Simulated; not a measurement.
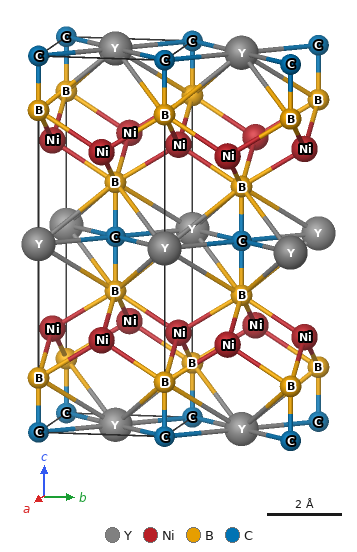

This is solid YNi$_{2}$B$_{2}$C (set up in I4/mmm). Style: ball-and-stick. Shown: the conventional cell (2 times the calculation's cell), repeated 1 × 2 × 1 with one cell outlined, slightly off an axis. Lengths and directions refer to the drawn axes.

Level of theory: DFT PBEsol, scalar-relativistic, plane waves, PAW. (plane-wave cutoff 420 eV; k-point mesh 14 × 14 × 14; occupations gaussian; smearing width 0.1 eV; no spin polarisation)

The variant: The volume is changed by −6.0 %. The cell's shape and the atoms are relaxed at that volume.

What does the calculation give for the changed structure?

Answer. Cell: a = b 3.502 → 3.434 Å (−1.9 %), c 10.329 → 10.098 Å (−2.2 %). Volume −6.0 %. The largest moves relative to the cell, 0.013 Å, are those of B atoms. Y and C and Ni stay in place. Near-neighbour distances before and after: B–Y 2.891 → 2.840 Å, B–Ni 2.062 → 2.014 Å, C–Y 2.476 → 2.428 Å, B–C 1.492 → 1.472 Å. The space group stays I4/mmm (No. 139). It costs 26.2 meV per atom. Pressure: 0.0 GPa before, 14.1 GPa after. Both are metals.

Drawn alike, the variant:

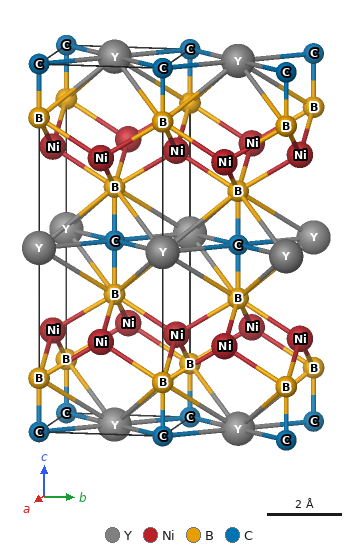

Limits of the set-up: an element that often carries a moment was run without spin polarisation.

Wall-clock times with 6 atoms in the input: PBEsol fixed-volume relaxation, 72 s; PBEsol cell relaxation, 1.8 min. They ran on 2 threads of Arm Neoverse V2. Launch command: `dft run input.yaml --threads 2 --pin off --max-ram 5120MiB --backend cpu --events-out ev --progress --plain --runs-dir out`. This isn't a like-for-like benchmark. The hosts were shared, and the program was a development build.
